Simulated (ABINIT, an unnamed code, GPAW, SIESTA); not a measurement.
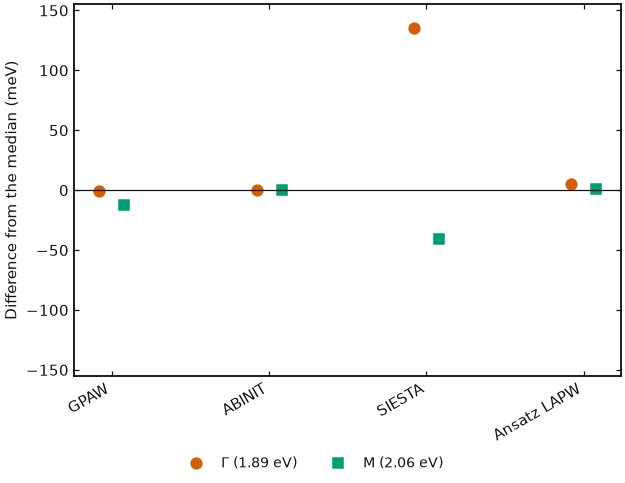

Lowest conduction level at each named k point, counted from the valence-band top at Γ, for WS₂, space group P1 (No. 1), 6 atoms in the cell, atoms moved at random, drawn with an rms of 0.05 Å; a = 3.18 Å, b = 3.18 Å, c = 12.50 Å, α = 90.00°, β = 90.00°, γ = 120.00°. Four programs ran PBEsol (no spin polarisation, no spin-orbit coupling) on the same cell and 10×10×3 k mesh. The plot shows each result less the median of the plane-wave and all-electron runs, which the legend gives. In reduced coordinates of the cell that was run, M is (0.5, 0, 0). The smallest gap over all k points computed is less than these values: 1.06 eV in GPAW, from the valence top at Γ to the conduction bottom at (0.4, −0.2, 0) in reduced coordinates.

How well do the programs agree?

Answer. The plane-wave and all-electron programs (GPAW, ABINIT and unnamed-code LAPW) agree within 13 meV at these points. SIESTA departs by up to +135 meV (at Γ).

| program | kind | valence electrons | Γ (eV) | M (eV) |
| --- | --- | --- | --- | --- |
| GPAW | plane waves | 52 | 1.887 | 2.048 |
| ABINIT | plane waves | 52 | 1.888 | 2.060 |
| SIESTA | local basis | 52 | 2.023 | 2.019 |
| unnamed-code LAPW | all-electron | – | 1.893 | 2.061 |

Settings. PAW data sets generated in the run's folder for this functional, 600 eV cutoff, Fermi-Dirac smearing of 0.05 eV (GPAW 26.7.0). PseudoDojo NC SR PBEsol v0.4.1 standard, 1007 eV cutoff, Fermi-Dirac smearing of 0.05 eV (ABINIT 10.8.3 (patched build)). PseudoDojo 0.4 standard (PBEsol files), Fermi-Dirac smearing of 0.05 eV (SIESTA). all-electron LAPW, Fermi-Dirac smearing of 0.05 eV (unnamed code).

Spin-orbit coupling is left out, which matters for W. LDA, GGA and most meta-GGA functionals understate gaps. SIESTA: the basis of atomic orbitals isn't converged, which shifts gaps and empty levels.

Wall times with 6 atoms in the input: PBEsol single point in the unnamed code, 4.9 min on 4 threads. Each time covers all that its run computed. The hosts were shared, so the times are rough. The unnamed code was a development build.
